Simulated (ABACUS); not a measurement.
# Electronic-structure run, with input and output: PbS (part 2 of 3)

The same run, continued: PbS (Cmcm, 4 atoms in the cell); Kohn-Sham DFT of a periodic cell, PBE, spin-orbit coupling, PseudoDojo NC FR 0.4 PBE stringent, no spin polarisation (ABACUS 3.10.1); cutoff 1360.57 eV, 4×4×4 k-mesh, fermi-dirac of 0.05 eV. The structure derives from a Materials Project entry.

Geometry of the input (Å; fractional positions):
```
6.3421  0.0000  0.0000
-4.9778  3.9298  0.0000
0.0000  0.0000  4.2793
Pb 0.1306  0.8694  0.2500
Pb 0.8694  0.1306  0.7500
S  0.3548  0.6452  0.2500
S  0.6452  0.3548  0.7500
```

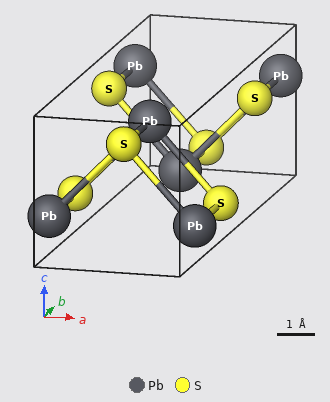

**Figure 1.** The structure as given in the input (ball-and-stick view of the cell 2 times as large as that of the calculation, set on its symmetry axes, seen slightly off an axis).

Log, continued:
```
----------------------------------------------------------
     Energy           Rydberg                 eV
----------------------------------------------------------
 E_KohnSham     -883.6091275891      -12022.1189400211
 E_Harris       -888.9409628237      -12094.6622800090
 E_Fermi        0.6717602841         9.1397675536
----------------------------------------------------------

 LCAO ALGORITHM --------------- ION=   1  ELEC=   2--------------------------------
total magnetism (Bohr mag/cell)	4.9242e-16	4.16645e-17	1.36898e-15
       absolute magnetism (Bohr mag/cell) = 6.72738e-15

 Density error is 0.0178992777823
----------------------------------------------------------
     Energy           Rydberg                 eV
----------------------------------------------------------
 E_KohnSham     -883.6427891531      -12022.5769290942
 E_Harris       -884.6395219701      -12036.1381747891
 E_Fermi        0.6897218128         9.3841466887
----------------------------------------------------------

 LCAO ALGORITHM --------------- ION=   1  ELEC=   3--------------------------------
total magnetism (Bohr mag/cell)	-1.0553e-16	-2.79297e-16	-1.43003e-16
       absolute magnetism (Bohr mag/cell) = 6.85204e-15

 Density error is 0.0101307490828
----------------------------------------------------------
     Energy           Rydberg                 eV
----------------------------------------------------------
 E_KohnSham     -883.6435903577      -12022.5878300431
 E_Harris       -883.8076199118      -12024.8195666192
 E_Fermi        0.6919126149         9.4139540813
----------------------------------------------------------

 LCAO ALGORITHM --------------- ION=   1  ELEC=   4--------------------------------
total magnetism (Bohr mag/cell)	-3.70725e-16	2.00888e-16	1.05276e-15
       absolute magnetism (Bohr mag/cell) = 7.98529e-15

 Density error is 0.000945310534407
----------------------------------------------------------
     Energy           Rydberg                 eV
----------------------------------------------------------
 E_KohnSham     -883.6436445935      -12022.5885679583
 E_Harris       -883.6128362432      -12022.1693988486
 E_Fermi        0.6921672895         9.4174191060
----------------------------------------------------------

 LCAO ALGORITHM --------------- ION=   1  ELEC=   5--------------------------------
total magnetism (Bohr mag/cell)	-4.362e-16	-3.01912e-16	-9.621e-16
       absolute magnetism (Bohr mag/cell) = 6.60112e-15

 Density error is 0.000523509341295
----------------------------------------------------------
     Energy           Rydberg                 eV
----------------------------------------------------------
 E_KohnSham     -883.6436556525      -12022.5887184242
 E_Harris       -883.5947284301      -12021.9230294114
 E_Fermi        0.6928192831         9.4262899346
----------------------------------------------------------

 LCAO ALGORITHM --------------- ION=   1  ELEC=   6--------------------------------
total magnetism (Bohr mag/cell)	6.0493e-16	-6.31557e-17	1.11243e-15
       absolute magnetism (Bohr mag/cell) = 7.00523e-15

 Density error is 0.000109904623737
----------------------------------------------------------
     Energy           Rydberg                 eV
----------------------------------------------------------
 E_KohnSham     -883.6436611507      -12022.5887932307
 E_Harris       -883.6446531808      -12022.6022904923
 E_Fermi        0.6926452543         9.4239221514
----------------------------------------------------------

 LCAO ALGORITHM --------------- ION=   1  ELEC=   7--------------------------------
total magnetism (Bohr mag/cell)	4.05522e-16	-1.65096e-17	8.01928e-16
       absolute magnetism (Bohr mag/cell) = 7.34151e-15

 Density error is 2.44112731006e-05
----------------------------------------------------------
     Energy           Rydberg                 eV
----------------------------------------------------------
 E_KohnSham     -883.6436611770      -12022.5887935883
 E_Harris       -883.6400821238      -12022.5400980713
 E_Fermi        0.6927001161         9.4246685847
----------------------------------------------------------

 LCAO ALGORITHM --------------- ION=   1  ELEC=   8--------------------------------
total magnetism (Bohr mag/cell)	-3.53008e-16	6.20427e-16	-1.87292e-15
       absolute magnetism (Bohr mag/cell) = 6.72034e-15

 Density error is 6.32975935924e-06
----------------------------------------------------------
     Energy           Rydberg                 eV
----------------------------------------------------------
 E_KohnSham     -883.6436611803      -12022.5887936333
 E_Harris       -883.6429719745      -12022.5794165071
 E_Fermi        0.6927064667         9.4247549879
----------------------------------------------------------

 LCAO ALGORITHM --------------- ION=   1  ELEC=   9--------------------------------
total magnetism (Bohr mag/cell)	2.1738e-16	-7.20329e-17	-1.48194e-15
       absolute magnetism (Bohr mag/cell) = 7.09025e-15

 Density error is 1.81797186917e-06
----------------------------------------------------------
     Energy           Rydberg                 eV
----------------------------------------------------------
 E_KohnSham     -883.6436611810      -12022.5887936425
 E_Harris       -883.6436144652      -12022.5881580418
 E_Fermi        0.6927059087         9.4247473964
----------------------------------------------------------

 LCAO ALGORITHM --------------- ION=   1  ELEC=  10--------------------------------
total magnetism (Bohr mag/cell)	1.96044e-16	-2.1937e-16	3.38659e-16
       absolute magnetism (Bohr mag/cell) = 6.29559e-15

 Density error is 6.28240157366e-07
----------------------------------------------------------
     Energy           Rydberg                 eV
----------------------------------------------------------
 E_KohnSham     -883.6436611810      -12022.5887936429
 E_Harris       -883.6436569298      -12022.5887358027
 E_Fermi        0.6927076644         9.4247712843
----------------------------------------------------------

 LCAO ALGORITHM --------------- ION=   1  ELEC=  11--------------------------------
total magnetism (Bohr mag/cell)	-5.25161e-16	-2.3114e-16	3.42729e-15
       absolute magnetism (Bohr mag/cell) = 7.23189e-15

 Density error is 5.22600855221e-08
----------------------------------------------------------
     Energy           Rydberg                 eV
----------------------------------------------------------
 E_KohnSham     -883.6436611810      -12022.5887936433
 E_KS(sigma->0) -883.6436611571      -12022.5887933184
 E_Harris       -883.6436559672      -12022.5887227062
 E_band         -107.5207046645      -1462.8942364130
 E_one_elec     -529.8114254059      -7208.4542510227
 E_Hartree      264.0249413448       3592.2436164051
 E_xc           -148.5559002352      -2021.2067147177
 E_Ewald        -469.3012768370      -6385.1714436581
 E_entropy(-TS) -0.0000000478        -0.0000006498
 E_descf        0.0000000000         0.0000000000
 E_exx          0.0000000000         0.0000000000
 E_Fermi        0.6927071609         9.4247644333
----------------------------------------------------------

 charge density convergence is achieved
 final etot is -12022.588794 eV
 EFERMI = 9.4247644333 eV

 STATE ENERGY(eV) AND OCCUPATIONS    NSPIN == 4
 1/64 kpoint (Cartesian) = 0.0000 0.0000 0.0000 (3024 pws)
       1       -130.048      0.0156250
       2       -130.048      0.0156250
       3       -130.048      0.0156250
       4       -130.048      0.0156250
       5       -87.1537      0.0156250
       6       -87.1537      0.0156250
       7       -87.1024      0.0156250
       8       -87.1024      0.0156250
       9       -65.8077      0.0156250
      10       -65.8077      0.0156250
      11       -65.8057      0.0156250
      12       -65.8057      0.0156250
      13       -65.8018      0.0156250
      14       -65.8018      0.0156250
      15       -65.7844      0.0156250
      16       -65.7844      0.0156250
      17       -8.89852      0.0156250
      18       -8.89852      0.0156250
      19       -8.89628      0.0156250
      20       -8.89628      0.0156250
      21       -8.89200      0.0156250
      22       -8.89200      0.0156250
      23       -8.88293      0.0156250
      24       -8.88293      0.0156250
      25       -6.43749      0.0156250
      26       -6.43749      0.0156250
      27       -6.37122      0.0156250
      28       -6.37122      0.0156250
      29       -6.35128      0.0156250
      30       -6.35128      0.0156250
      31       -6.34853      0.0156250
      32       -6.34853      0.0156250
      33       -6.32812      0.0156250
      34       -6.32812      0.0156250
      35       -6.28386      0.0156250
      36       -6.28386      0.0156250
      37       -4.06018      0.0156250
      38       -4.06018      0.0156250
      39       -2.25896      0.0156250
      40       -2.25896      0.0156250
      41        2.12326      0.0156250
      42        2.12326      0.0156250
      43        3.08589      0.0156250
      44        3.08589      0.0156250
      45        4.68882      0.0156250
      46        4.68882      0.0156250
      47        5.98165      0.0156250
      48        5.98165      0.0156250
      49        6.60123      0.0156250
      50        6.60123      0.0156250
      51        7.23025      0.0156250
      52        7.23025      0.0156250
      53        7.53944      0.0156250
      54        7.53944      0.0156250
      55        8.48271      0.0156250
      56        8.48271      0.0156250
      57        12.9639    2.84162e-33
      58        12.9639    2.84162e-33
      59        13.3271    1.98706e-36
      60        13.3271    1.98706e-36
      61        14.0323    1.49129e-42
      62        14.0323    1.49129e-42
      63        14.4976    1.35506e-46
      64        14.4976    1.35506e-46
      65        14.9918    6.90274e-51
      66        14.9918    6.90274e-51
      67        15.5550    8.85818e-56
      68        15.5550    8.85818e-56
      69        15.6937    5.52289e-57
      70        15.6937    5.52289e-57
      71        16.1250    9.91319e-61
      72        16.1250    9.91319e-61
      73        16.6125    5.77783e-65
      74        16.6125    5.77783e-65
      75        18.7008    4.19566e-83
      76        18.7008    4.19566e-83
      77        19.1153    1.05481e-86
      78        19.1153    1.05481e-86
      79        19.3896    4.36423e-89
      80        19.3896    4.36423e-89

 2/64 kpoint (Cartesian) = 0.039419 0.049931 0.0000 (3029 pws)
       1       -130.048      0.0156250
       2       -130.048      0.0156250
       3       -130.048      0.0156250
       4       -130.048      0.0156250
       5       -87.1729      0.0156250
       6       -87.1729      0.0156250
       7       -87.1196      0.0156250
       8       -87.1196      0.0156250
       9       -65.8174      0.0156250
      10       -65.8174      0.0156250
      11       -65.8081      0.0156250
      12       -65.8081      0.0156250
      13       -65.8060      0.0156250
      14       -65.8060      0.0156250
      15       -65.7874      0.0156250
      16       -65.7874      0.0156250
      17       -8.89984      0.0156250
      18       -8.89984      0.0156250
      19       -8.89260      0.0156250
      20       -8.89260      0.0156250
      21       -8.88625      0.0156250
      22       -8.88625      0.0156250
      23       -8.88272      0.0156250
      24       -8.88272      0.0156250
      25       -6.41927      0.0156250
      26       -6.41927      0.0156250
      27       -6.37021      0.0156250
      28       -6.37021      0.0156250
      29       -6.34310      0.0156250
      30       -6.34310      0.0156250
      31       -6.34149      0.0156250
      32       -6.34149      0.0156250
      33       -6.33339      0.0156250
      34       -6.33339      0.0156250
      35       -6.29571      0.0156250
      36       -6.29571      0.0156250
      37       -3.67582      0.0156250
      38       -3.67582      0.0156250
      39       -2.31018      0.0156250
      40       -2.31018      0.0156250
      41        1.42246      0.0156250
      42        1.42246      0.0156250
      43        2.21484      0.0156250
      44        2.21484      0.0156250
      45        5.32569      0.0156250
      46        5.32569      0.0156250
      47        6.52158      0.0156250
      48        6.52158      0.0156250
      49        7.07531      0.0156250
      50        7.07531      0.0156250
      51        7.72284      0.0156250
      52        7.72284      0.0156250
      53        8.08733      0.0156250
      54        8.08733      0.0156250
      55        8.47337      0.0156250
      56        8.47337      0.0156250
      57        11.1182    3.05669e-17
      58        11.1182    3.05669e-17
      59        12.2200    8.22479e-27
      60        12.2200    8.22479e-27
      61        12.8339    3.82489e-32
      62        12.8339    3.82489e-32
      63        13.2849    4.62581e-36
      64        13.2849    4.62581e-36
      65        13.7261    6.80628e-40
      66        13.7261    6.80628e-40
      67        14.9466    1.70480e-50
      68        14.9466    1.70480e-50
      69        16.4729    9.43781e-64
      70        16.4729    9.43781e-64
      71        17.2541    1.54410e-70
      72        17.2541    1.54410e-70
      73        17.6337    7.79605e-74
      74        17.6337    7.79605e-74
      75        17.8090    2.34075e-75
      76        17.8090    2.34075e-75
      77        19.5032        0.00000
      78        19.5032        0.00000
      79        20.9826        0.00000
      80        20.9826        0.00000

 3/64 kpoint (Cartesian) = 0.078839 0.099862 0.0000 (3019 pws)
       1       -130.048      0.0156250
       2       -130.048      0.0156250
       3       -130.048      0.0156250
       4       -130.048      0.0156250
       5       -87.1755      0.0156250
       6       -87.1755      0.0156250
       7       -87.1459      0.0156250
       8       -87.1459      0.0156250
       9       -65.8191      0.0156250
      10       -65.8191      0.0156250
      11       -65.8156      0.0156250
      12       -65.8156      0.0156250
      13       -65.8060      0.0156250
      14       -65.8060      0.0156250
      15       -65.7933      0.0156250
      16       -65.7933      0.0156250
      17       -8.90091      0.0156250
      18       -8.90091      0.0156250
      19       -8.89156      0.0156250
      20       -8.89156      0.0156250
      21       -8.88201      0.0156250
      22       -8.88201      0.0156250
      23       -8.87829      0.0156250
      24       -8.87829      0.0156250
      25       -6.39114      0.0156250
      26       -6.39114      0.0156250
      27       -6.38886      0.0156250
      28       -6.38886      0.0156250
      29       -6.33950      0.0156250
      30       -6.33950      0.0156250
      31       -6.32926      0.0156250
      32       -6.32926      0.0156250
      33       -6.32685      0.0156250
      34       -6.32685      0.0156250
      35       -6.30936      0.0156250
      36       -6.30936      0.0156250
      37       -2.87487      0.0156250
      38       -2.87487      0.0156250
      39       -2.72871      0.0156250
      40       -2.72871      0.0156250
      41       0.766951      0.0156250
      42       0.766951      0.0156250
      43        1.49590      0.0156250
      44        1.49590      0.0156250
```
